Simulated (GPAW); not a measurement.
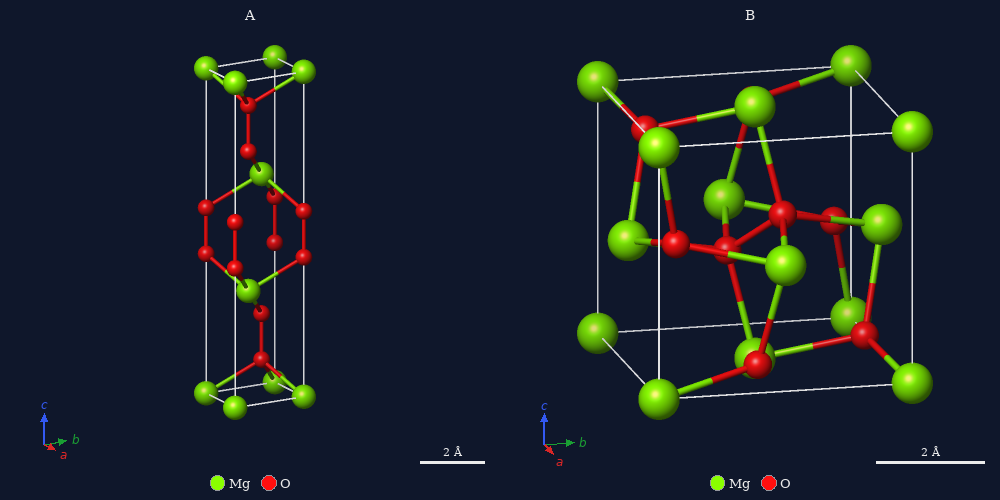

Two structures of MgO2, each relaxed (cell and atoms) at zero pressure; conventional cells in solid outline, small ones repeated, each panel with its own scale. Alike in all runs: GPAW 26.7.0; functional PBEsol; potentials PAW data sets generated in the run's folder for this functional; cutoff 800 eV; occupations fermi-dirac, width 0.05 eV; no spin polarisation; no spin-orbit coupling.

> Give the type and space group of each panel.

A: 9 atoms a cell on a rhombohedral (trigonal R) lattice, R-3m; B: pyrite, Pa-3.

> Which of these is lowest in energy, and how far above it do the others lie?

B, then A (+75 meV/atom), static energies at zero smearing.

> Collect the results in a table.

| panel | space group | E − E(lowest) (meV/atom) | volume (Å³/atom) | gap (eV) |
| --- | --- | --- | --- | --- |
| B | Pa-3 | 0 | 9.5 | 3.97 |
| A | R-3m | 75 | 10.0 | 2.61 |

The starts are database entries or structure types tried for this composition, and the most stable form need not be among them. Gaps are the least found among the computed k-points; where the band edges lie elsewhere, the true gap is smaller, at times by an eV.

Caveat: the grids may change between steps; semilocal functionals give gaps below the measured ones.

Time and hardware: of two timed runs behind this (PBEsol cell relaxation; inputs of 3 to 12 atoms), the shorter took 5.9 min of wall time and the longer 11 min, on one thread of Arm Neoverse V1. The hosts were shared, so the times are rough.
